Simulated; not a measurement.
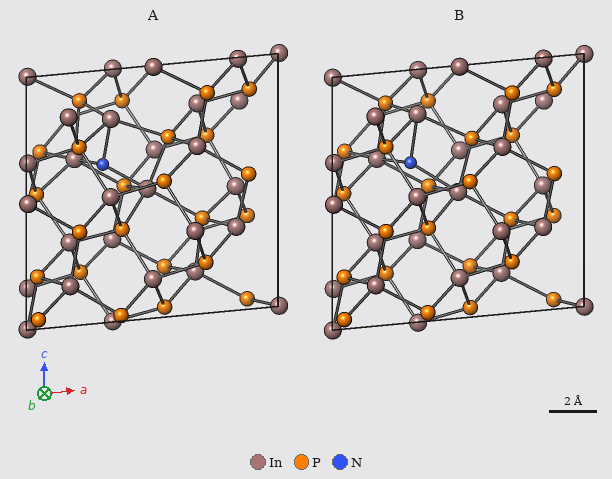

Two geometries of a defect cell of composition In24P24N (cell charge −1) (coarse preliminary run), drawn at one scale. One is the start of a relaxation, the other its converged end. The picture is a ball-and-stick view of the cell of the calculation (origin shifted), seen along the b axis.

Theory: DFT PBE, scalar-relativistic, plane waves, PAW. Set-up: plane-wave cutoff 420 eV; k-point mesh 1 × 1 × 1; occupations gaussian; smearing width 0.01 eV; no spin polarisation; atoms relaxed in a fixed cell; force threshold 0.025 eV/Å; at most 45 steps.

### Which one is relaxed?

Structure A is the relaxed one. Case: N interstitial, charge -1, atoms relaxed at the host's cell. The largest moves, 0.25 Å, are those of In atoms. By element the largest moves are In 0.25 Å, N 0.13 Å, P 0.13 Å. The cell doesn't change. Some distances before and after: In–N 2.426 → 2.211 Å, In–P 2.610 → 2.728 Å, In–P 2.575 → 2.528 Å, In–P 2.596 → 2.636 Å. Among the angles between lasting bonds that change: In–P–In 103.2° → 88.9°, P–In–N 70.9° → 79.8°, P–In–P 106.6° → 100.0°. Over 5 geometry steps the energy falls by 0.458 eV per cell of the calculation. Largest force component: 0.87 eV/Å at the start, 0.016 eV/Å at the end. Cost: 2.3 min on 4 threads of Intel(R) Xeon(R) Processor @ 2.50GHz (Skylake/Cascade Lake), on a shared host, peak memory 1.4 GiB.

Limits of the set-up: the cell is charged, on a uniform background, and energies carry no finite-size correction.
